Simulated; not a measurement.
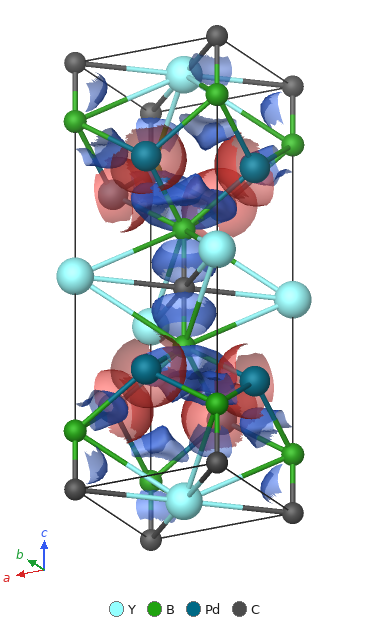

The picture shows: YB2Pd2C. Density of the crystal less the sum of free-atom densities: blue surfaces at +0.06 and red ones at −0.06 e/Å³, in the conventional cell seen at an oblique angle (the regions close to the nuclei are left out). Cores are masked to 1.0 Å (Y), 0.7 Å (B), 0.9 Å (Pd) and 0.6 Å (C).

Space group I4/mmm. The cell comes from a database of computed structures, not from a measurement.

Theory: DFT PBE, scalar-relativistic, plane waves, PAW.

In a PAW calculation such maps are meaningful between the atoms, not at the nuclei.

```xyz
12
Lattice="3.7903 0.0000 0.0000 0.0000 3.7903 0.0000 0.0000 0.0000 10.7592" Properties=species:S:1:pos:R:3 pbc="T T T"
Y     1.8952    1.8952    0.0000
Y     0.0000    0.0000    5.3796
B     0.0000    0.0000    1.4758
B     1.8952    1.8952    6.8554
B     1.8952    1.8952    3.9038
B     0.0000    0.0000    9.2834
Pd    0.0000    1.8952    2.6898
Pd    1.8952    0.0000    8.0694
Pd    1.8952    0.0000    2.6898
Pd    0.0000    1.8952    8.0694
C     0.0000    0.0000    0.0000
C     1.8952    1.8952    5.3796
```

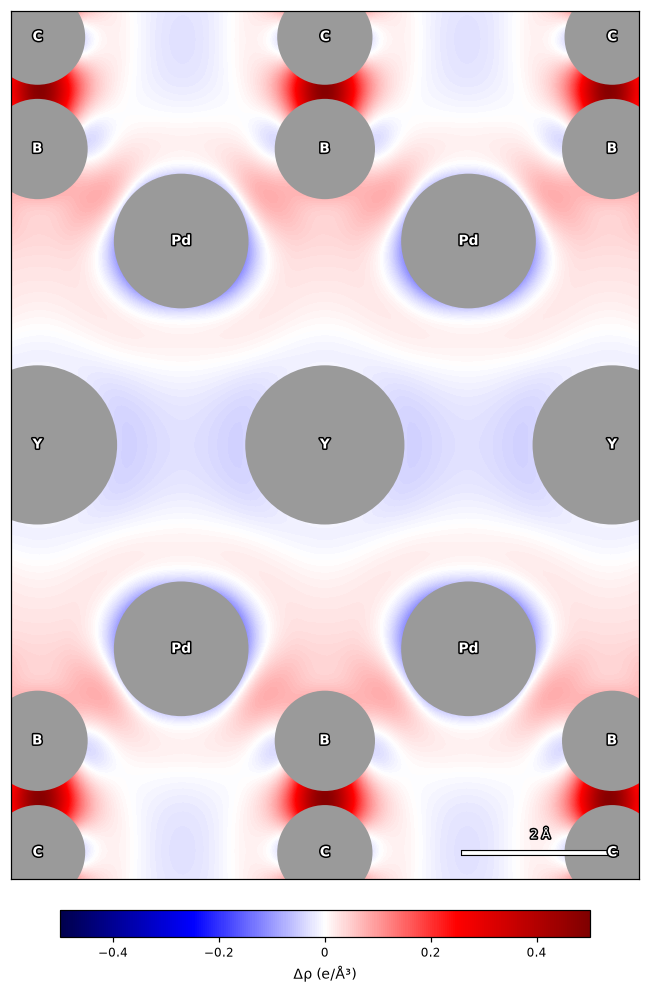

Second picture: a map on the (100) plane of the conventional cell, with grey discs over the atomic cores.

**Describe the bonding charge.**

B–C (1.48 Å): Δρ is +0.48 e/Å³ at the midpoint, with a peak of 0.49 e/Å³ 0.6 Å from C: bond charge of a polar bond.
B–Pd (2.25 Å): Δρ is +0.06 e/Å³ at the midpoint.
Pd–Pd (2.68 Å): Δρ is +0.05 e/Å³ at the midpoint (this contact isn't in the plane drawn).
C–Y (2.68 Å): Δρ is about zero at the midpoint, so little or no bond charge builds up halfway (this contact isn't in the plane drawn).
Over the whole cell, outside the masked cores, the largest gain lies in the shortest B–C contact, between the masked cores, and the largest loss lies at the edge of the masked core of Pd.
In all about 0.25 e an atom is rearranged against the free atoms.
Bader charges: Y +1.82, B +0.74, Pd −0.41 and C −2.47 e.

**Metal or insulator at this level?**

It is a metal at this level of theory.

Run time: 59 s on 2 threads of Arm Neoverse N1, with other jobs on the host, peak memory 0.5 GiB.
